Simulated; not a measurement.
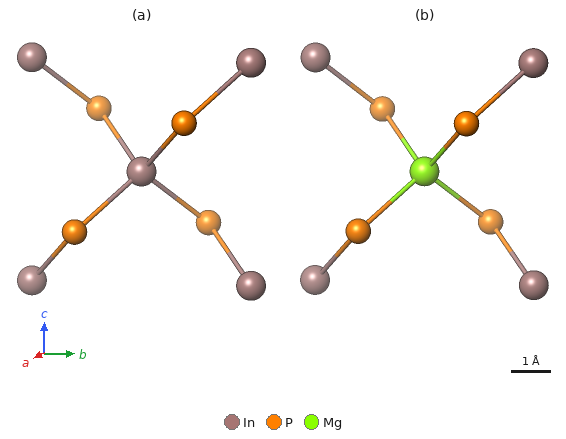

Left: perfect InP. Right: the same region with one point defect, after relaxing the atoms in a supercell of 32 sites. Style: ball-and-stick. Shown: the atoms within 4.6 Å of one point, in a slice 4.2 Å thick across the line of sight, slightly off an axis.

Method: DFT LDA, scalar-relativistic, plane waves, PAW. Settings: plane-wave cutoff 420 eV; k-point mesh 2 × 2 × 2; occupations gaussian; smearing width 0.01 eV; mesh shifted by (0.5, 0.5, 0.5); no spin polarisation. The cell is small and the k-mesh coarse, so the numbers are rough. A uniform background neutralises the charged cell. The axes drawn are those of the host's conventional cell.

Which defect is it?

Answer. An indium atom is replaced by magnesium.

The charge state of the cell is −1.

How does the lattice respond?

Answer. In the host the In atom has 4 P at 2.52 Å; the Mg atom ends with 4 P at 2.49 Å. Of the host's atoms, an indium atom moves furthest from its site, by 0.03 Å.

Wall times with 32 atoms in the input, where recorded: LDA single point, 12 s; LDA relaxation, 90 s. They ran on 4 threads of Arm Neoverse V2. This isn't a like-for-like benchmark. The machines were shared with other jobs. The program was a development build.
